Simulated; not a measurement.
Ir12O: single-point calculation (part 1 of 2)

- system: Ir12O (slab, 13 atoms in the cell)
- method: DFT PBE+D3(BJ), scalar-relativistic, plane waves, PAW, PAW set soft_1, no spin polarisation

The structure derives from an entry of the Crystallography Open Database. Figures and captions count atoms from 1; the log counts them from 0 in places.

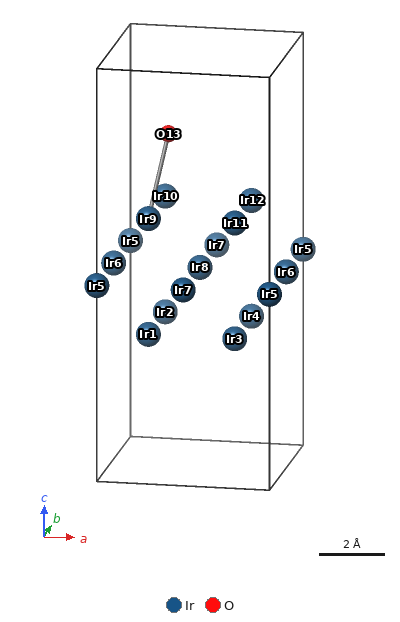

The input geometry (ball-and-stick view of the cell of the calculation, with the vacuum cut short, seen slightly off an axis; atoms are numbered from 1 in the order of the input). An atom can appear more than once, as a periodic image.

## Key numbers

| quantity | value |
| --- | --- |
| outcome | converged |
| electrons treated | 210 |
| free energy | −143799.9917 eV |
| work function, top face | 7.67 eV |
| work function, bottom face | 5.30 eV |
| Fermi energy | 2.416 eV |
| gap on the k-point mesh | none (metallic) |
| work function (upper face) | 7.67 eV |
| largest force (length of the vector) | 3.430 eV/Å |
| hardware | 2 threads of Arm Neoverse N1, 98 GiB of memory available, shared host |
| wall time | 2.9 min (CPU time 5.8 min) |
| peak memory | 1.5 GiB |

## Remarks

The program warns: the exchange-correlation potential is rough where the density is thin. Spin–orbit coupling is left out, which matters for Ir.

## Input file
```yaml
crystal:
  lattice:
    - [5.4309029918, 0.0, 0.0]
    - [0.0, 5.4309029918, 0.0]
    - [0.0, 0.0, 21.0013955423]
  atoms:
    - { symbol: Ir, position: [0.25, 0.25, 0.1904635333] }
    - { symbol: Ir, position: [0.25, 0.75, 0.1904635333] }
    - { symbol: Ir, position: [0.75, 0.25, 0.1904635333] }
    - { symbol: Ir, position: [0.75, 0.75, 0.1904635333] }
    - { symbol: Ir, position: [0.0, 0.0, 0.2785823619] }
    - { symbol: Ir, position: [0.0, 0.5, 0.2785823619] }
    - { symbol: Ir, position: [0.5, 0.0, 0.2785823619] }
    - { symbol: Ir, position: [0.5, 0.5, 0.2785823619] }
    - { symbol: Ir, position: [0.25, 0.25, 0.3667087517] }
    - { symbol: Ir, position: [0.25, 0.75, 0.3667087517] }
    - { symbol: Ir, position: [0.75, 0.25, 0.3667087517] }
    - { symbol: Ir, position: [0.75, 0.75, 0.3667087517] }
    - { symbol: O, position: [0.3333333333, 0.4166666667, 0.48574846] }
basis:
  ecutwfc: 420
kpoints:
  mp_grid: { grid: [5, 5, 1] }
hamiltonian:
  xc: pbe
  pseudopotentials: { kind: paw, paw: { folder: soft_1 } }
  dispersion: d3bj
scf:
  occupations: { method: gaussian, width: 0.1 }
output:
  forces: true
  eigenvalues: true
  write_density: true
  write_potential: true
  elf: true
  volumetric_format: npy
efield:
  axis: 3
  dipole_correction: true
  ramp_width: 0.04
```

Run as:
```bash
dft run input.yaml --threads 2 --pin off --max-ram 6144MiB --backend cpu --events-out ev --progress --plain --runs-dir out
```

## Log
```
Engine: dft, aarch64-unknown-linux-gnu
Pseudopotentials: kind: paw
Pseudopotential: Ir, paw, valence charge 17, recommended cutoff 420 eV (normal), [file]
Pseudopotential: O, paw, valence charge 6, recommended cutoff 420 eV (normal), [file]
Functional definition: PBE
  parameter kappa = 0.804
  parameter beta = 0.06672455060314922
  exchange = pbe_x(kappa = kappa, mu = beta*pi^2/3)
  correlation = pbe_c(beta = beta)
Crystal: 13 atoms, lattice volume = 619.430 Å³
Basis set: ecut = 420 eV, 12099 PW (Γ), exchange–correlation on 80×80×288 points (8 copies of the dense FFT grid, shifted against one another)
Bands: 126, of which v1, the nominal top of the filled ones, is band 105 counted from 1 (104 counted from 0)
Symmetry: 1 space group operations
Space group: P1 (ITA 1), of the structure as read, at distance tolerance 8.5e-5 Å
k-points: 13 of 25 (time reversal used)
Non-local potential: Ir, projectors of the file, l = 0: 3, l = 1: 2, l = 2: 2, l = 3: 1
Non-local potential: O, projectors of the file, l = 0: 2, l = 1: 2, l = 2: 1
PAW form: soft (Blöchl's): semilocal exchange-correlation on the pseudo side does not see the compensation charge
PAW one-centre angular grid: Ir, 590 points (default); XC on 64 Gauss nodes
PAW one-centre angular grid: O, 110 points (default); XC on 64 Gauss nodes
Initial density: superposition of atomic densities (neutral atoms: chi_scale 0, normalization atom)
Initial wavefunctions: pseudopotential atomic-orbital guess
Functional: x = pbe(κ = 0.804, μ = 0.2195149727645171), c = pbe(β = 0.06672455060314922)
SCF iter   1: F=—  HF=-143804.357782 eV  |F-HF|=—  |Δ(HF+E_count)|=         —  Δρ=5.16e-2  dr2=3.28e1  ethr=3.10e-3  p=-0.000 e·Å  D=-3.97e-7 V/Å  ΔV_dip=0.00 eV  dr2_dipole=6.76e0  V_vac-E_F(+/−)=6.71/6.71 eV  ⟨swp⟩=9.4  Hψ=7571  notcnv=0  defer=4
efield: sawtooth ramp at fractional position 0.8181 (placed from the atoms, in the widest stretch of the axis that holds none; the zero of the levels goes with the place), width 0.0400; the density the first Hamiltonian is built on has a dipole p = -0.000 e·Å; the dipole correction subtracts the counter field D = -3.97e-7 V/Å, which shifts the + side's vacuum level by +0.00 eV against the − side's; the planar-averaged density in the ramp window peaks in size at 9.9e-7 e/Å³
preconditioner: auto → LDOS  [metal: Δε(μ)=0.016 eV  Ē_g=6.068 eV  σ=0.100 eV  W_gap=0.09  n_scr=110 (ndim 8)  ℏωp=15.9 eV  f_vac=0.620  D(μ)=9.86/eV (n_scr^D=58)  β→1.0]
SCF iter   2: F=—  HF=-143825.684014 eV  |F-HF|=—  |Δ(HF+E_count)|=    2.13e1  Δρ=1.26e-1  dr2=2.57e2  ethr=3.10e-3  p=-0.884 e·Å  D=-2.58e-1 V/Å  ΔV_dip=5.42 eV  dr2_dipole=6.33e1  V_vac-E_F(+/−)=9.77/4.34 eV  ⟨swp⟩=3.7  Hψ=4174  notcnv=0  defer=130  recentre
SCF iter   3: F=—  HF=-143801.235959 eV  |F-HF|=—  |Δ(HF+E_count)|=    2.44e1  Δρ=3.37e-2  dr2=1.94e1  ethr=3.10e-3  p=-0.105 e·Å  D=-3.05e-2 V/Å  ΔV_dip=0.64 eV  dr2_dipole=4.40e0  V_vac-E_F(+/−)=6.75/6.11 eV  ⟨swp⟩=7.0  Hψ=5573  notcnv=0  defer=123
SCF iter   4: F=—  HF=-143800.094136 eV  |F-HF|=—  |Δ(HF+E_count)|=    1.14e0  Δρ=2.24e-2  dr2=6.82e0  ethr=3.10e-3  p=-0.282 e·Å  D=-8.24e-2 V/Å  ΔV_dip=1.73 eV  dr2_dipole=1.48e0  V_vac-E_F(+/−)=7.36/5.63 eV  ⟨swp⟩=2.6  Hψ=2442  notcnv=0  defer=124
SCF iter   5: F=—  HF=-143800.054226 eV  |F-HF|=—  |Δ(HF+E_count)|=   3.99e-2  Δρ=1.19e-2  dr2=2.85e0  ethr=3.10e-3  p=-0.294 e·Å  D=-8.59e-2 V/Å  ΔV_dip=1.80 eV  dr2_dipole=8.38e-1  V_vac-E_F(+/−)=7.36/5.56 eV  ⟨swp⟩=2.1  Hψ=1911  notcnv=0  defer=115
SCF iter   6: F=—  HF=-143799.994861 eV  |F-HF|=—  |Δ(HF+E_count)|=   5.94e-2  Δρ=3.83e-3  dr2=2.42e-1  ethr=1.36e-3  p=-0.344 e·Å  D=-1.00e-1 V/Å  ΔV_dip=2.11 eV  dr2_dipole=5.14e-2  V_vac-E_F(+/−)=7.55/5.44 eV  ⟨swp⟩=1.2  Hψ=1535  notcnv=0  defer=117
SCF iter   7: F=—  HF=-143799.994715 eV  |F-HF|=—  |Δ(HF+E_count)|=   1.46e-4  Δρ=4.36e-3  dr2=2.81e-1  ethr=1.15e-4  p=-0.372 e·Å  D=-1.09e-1 V/Å  ΔV_dip=2.28 eV  dr2_dipole=5.43e-2  V_vac-E_F(+/−)=7.64/5.35 eV  ⟨swp⟩=2.1  Hψ=2237  notcnv=0  defer=115
SCF iter   8: F=—  HF=-143799.996359 eV  |F-HF|=—  |Δ(HF+E_count)|=   1.64e-3  Δρ=4.31e-3  dr2=2.57e-1  ethr=1.15e-4  p=-0.374 e·Å  D=-1.09e-1 V/Å  ΔV_dip=2.30 eV  dr2_dipole=5.44e-2  V_vac-E_F(+/−)=7.63/5.34 eV  ⟨swp⟩=1.2  Hψ=1557  notcnv=0  defer=115
SCF iter   9: F=—  HF=-143799.995933 eV  |F-HF|=—  |Δ(HF+E_count)|=   4.26e-4  Δρ=4.03e-3  dr2=2.39e-1  ethr=1.15e-4  p=-0.379 e·Å  D=-1.11e-1 V/Å  ΔV_dip=2.32 eV  dr2_dipole=5.14e-2  V_vac-E_F(+/−)=7.65/5.32 eV  ⟨swp⟩=1.1  Hψ=1604  notcnv=0  defer=115
SCF iter  10: F=—  HF=-143799.991920 eV  |F-HF|=—  |Δ(HF+E_count)|=   4.01e-3  Δρ=1.09e-3  dr2=1.65e-2  ethr=1.14e-4  p=-0.384 e·Å  D=-1.12e-1 V/Å  ΔV_dip=2.36 eV  dr2_dipole=3.54e-3  V_vac-E_F(+/−)=7.66/5.31 eV  ⟨swp⟩=1.1  Hψ=1521  notcnv=0  defer=115
SCF iter  11: F=—  HF=-143799.991695 eV  |F-HF|=—  |Δ(HF+E_count)|=   2.25e-4  Δρ=1.99e-4  dr2=5.77e-4  ethr=7.86e-6  p=-0.386 e·Å  D=-1.13e-1 V/Å  ΔV_dip=2.37 eV  dr2_dipole=8.69e-5  V_vac-E_F(+/−)=7.67/5.30 eV  ⟨swp⟩=1.8  Hψ=1721  notcnv=0  defer=115
SCF iter  12: F=—  HF=-143799.991743 eV  |F-HF|=—  |Δ(HF+E_count)|=   4.81e-5  Δρ=6.86e-5  dr2=4.89e-5  ethr=2.75e-7  p=-0.387 e·Å  D=-1.13e-1 V/Å  ΔV_dip=2.37 eV  dr2_dipole=5.38e-6  V_vac-E_F(+/−)=7.67/5.30 eV  ⟨swp⟩=2.3  Hψ=2292  notcnv=0  defer=115
SCF iter  13: F=—  HF=-143799.991656 eV  |F-HF|=—  |Δ(HF+E_count)|=   8.67e-5  Δρ=3.10e-5  dr2=1.48e-5  ethr=2.33e-8  p=-0.387 e·Å  D=-1.13e-1 V/Å  ΔV_dip=2.37 eV  dr2_dipole=3.63e-6  V_vac-E_F(+/−)=7.67/5.30 eV  ⟨swp⟩=2.2  Hψ=1968  notcnv=0  defer=115
SCF iter  14: F=—  HF=-143799.991656 eV  |F-HF|=—  |Δ(HF+E_count)|=   5.95e-8  Δρ=4.96e-6  dr2=3.09e-7  ethr=7.07e-9  p=-0.386 e·Å  D=-1.13e-1 V/Å  ΔV_dip=2.37 eV  dr2_dipole=9.40e-8  V_vac-E_F(+/−)=7.67/5.30 eV  ⟨swp⟩=1.7  Hψ=1613  notcnv=0  defer=115
SCF iter  15: F=-143799.991656 eV  HF=-143799.991656 eV  |F-HF|=1.60e-8  |Δ(HF+E_count)|=   2.93e-8  Δρ=1.27e-6  dr2=2.82e-8  ethr=4.76e-11  p=-0.386 e·Å  D=-1.13e-1 V/Å  ΔV_dip=2.37 eV  dr2_dipole=4.94e-9  V_vac-E_F(+/−)=7.67/5.30 eV  ⟨swp⟩=29.2  Hψ=16506  notcnv=0
SCF 1 converged in 15 iterations: F = -143799.991656 eV  dr2 = 2.82e-8
  greatest PAW one-centre occupation: 1.000 electrons in one spin orbital (limit 2), on the Ir atom at site 4 (counted from 0), in its partial waves of l = 0
```

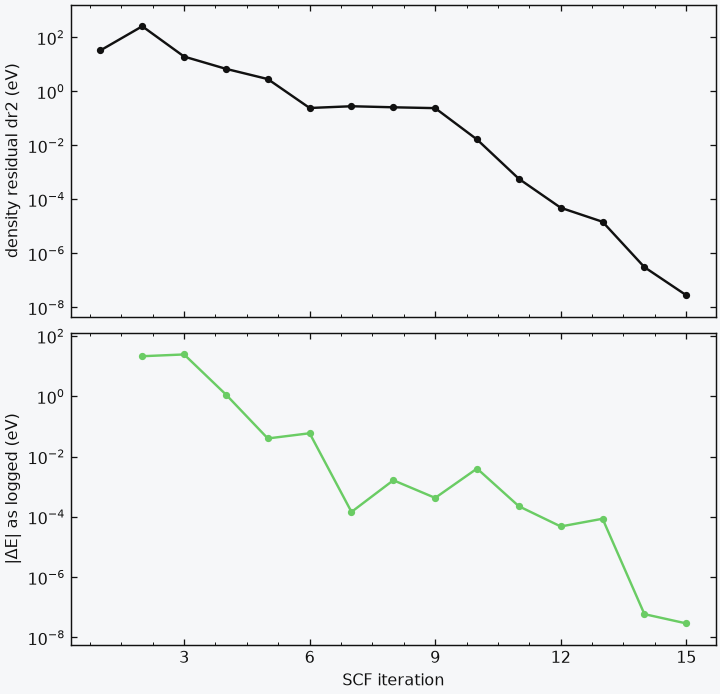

Convergence of the self-consistent field: density residual dr2 and size of the energy change against the SCF iteration. The residual comes down, with one marked jump up, by a factor of about 8, at step 2.

```
WARN: The output density's exchange-correlation potential varies sharply where the density is thin. Do not read a vacuum level from v_tot or v_xc, or from such a field of the output density. On a cell that repeats whose density bears no net charge and no dipole along the vacuum's axis use v_es (v_loc + v_h of the components); under efield.dipole_correction with no amplitude use v_es + v_field, which holds any external_charges[].barrier, or the levels of the report's work_function block, which leave it out; under a non-zero efield.amplitude the vacuum is tilted and has no level; on a cell that repeats and bears such a dipole with no correction it is tilted too, and efield.dipole_correction with no amplitude gives each side of its ramp a level where efield: is served; in a cell that repeats whose density bears a net charge (total_charge, or a fill off its count) it is curved and has none; of a slab under crystal.periodic whose density bears no net charge use v_es, which has a level on each side, short of where the two are joined; of another it falls or rises all the way out and has none; of a slab beside external_charges read slab_vacuum_level instead, which it has where they leave it neutral. The grid or the basis barely resolves most such structure, and the values can differ between equally converged runs; as a rule a tighter scf.convergence.dr2_threshold does not remove it. Where the density itself ripples (under the LDA too) a higher basis.ecutwfc lessens it. The files hold the spikes' plane waves up to the density's cutoff. Files: v_tot_of_output_density and the like, and their columns of v_z.tsv (output.write_potential); v_xc_of_output_density and the like, and their columns of v_comp_z.tsv (output.write_potential_components). Measured: with its Gaussian average of σ = 0.25 Å subtracted twice, the exchange-correlation potential is over 0.1 eV at 186 of the grid points where the equally averaged density (valence and model cores) is under 1e-3 e/Å³, and 0.231 eV at the most among them, at an averaged density of 8.6e-4 e/Å³. The input density's (outcome.potential() and, of a run that writes arrays, v_tot and v_xc) is over 0.1 eV, so measured, at 188 points of its own thin density, 0.231 eV at the most. See output.write_potential in the manual, Limitations
SCF converged after 15 iterations
Free energy (F): -143799.991656 eV
Harris-Foulkes:  -143799.991656 eV  (|F-HF|=1.60e-8)
Internal energy: -143799.923119 eV  (E = F + TS)
E sigma→0 (E₀):  -143799.957388 eV
Entropy (-TS):   -0.068537 eV (-5.272 meV/atom)
Fermi energy:    2.415614 eV
Dipole field:    D = -0.112834 V/Å  (p = -0.386251 e·Å, saw-weighted, corrected)
Work function:   Φ+ = 7.6706 eV   Φ− = 5.3009 eV
Levels:          The Fermi level and band energies are counted from a zero that moves with the ramp; work functions are not
--- Per-component energies (eV) ---
  E_band       = -5665.439186
  E_kinetic    = 6625.639490
  E_local      = -262039.391261  (includes V_loc(G=0)·N_el)
  E_nonlocal   = 2336.212305
  E_hartree    = 126997.886772
  E_xc         = -2817.395576
  E_vxc        = -3147.786069  (∫ρ·V_xc dr)
  E_paw        = -111343.524009  (= ΣΔE_a)
  E_vpaw       = -3409.215197  (= ΣTr[D̂ρ^β])
  E_aug_tail   = 0.004860  (compensation charges beyond the density's cutoff)
  E_efield     = 0.021791  (sawtooth field / dipole correction)
  E_vefield    = -26.630467  (∫n·V_field dr)
  E_ewald      = 96446.129799
  E_disp       = -5.507289  (pairwise vdW)
  E_smearing   = -0.068537  (= −TS)
  E_closure    = -0.000000  (closes the sum)
  Σ components = -143799.991656   (vs F -143799.991656, Δ=0.00e0)
--- Forces (eV/Å), atoms counted from 1 ---
  atom   1  Ir    -0.02891358    -0.04726032     0.11846006
  atom   2  Ir    -0.02642293     0.03791292     0.03139400
  atom   3  Ir     0.00977989    -0.01311764    -0.03503377
  atom   4  Ir    -0.03688396    -0.06931347    -0.12666736
  atom   5  Ir     0.14083608     0.09642448     0.34863528
  atom   6  Ir     0.12114222    -0.05054813    -0.01465782
  atom   7  Ir    -0.10417856     0.09394062     0.13495272
  atom   8  Ir    -0.07679187    -0.04541164    -0.16700058
  atom   9  Ir     0.27043204     0.54660628     2.17734768
  atom  10  Ir     0.04587621    -0.28718380     0.68628129
  atom  11  Ir    -0.07166259    -0.01748844     0.20971392
  atom  12  Ir     0.01198945     0.03487390     0.04539700
  atom  13  O     -0.25520490    -0.27943229    -3.40877427
  max |Σ_I F_I| component: 4.81e-5 eV/Å
--- Band table (eV; the first three rows and the last of 13) ---
```
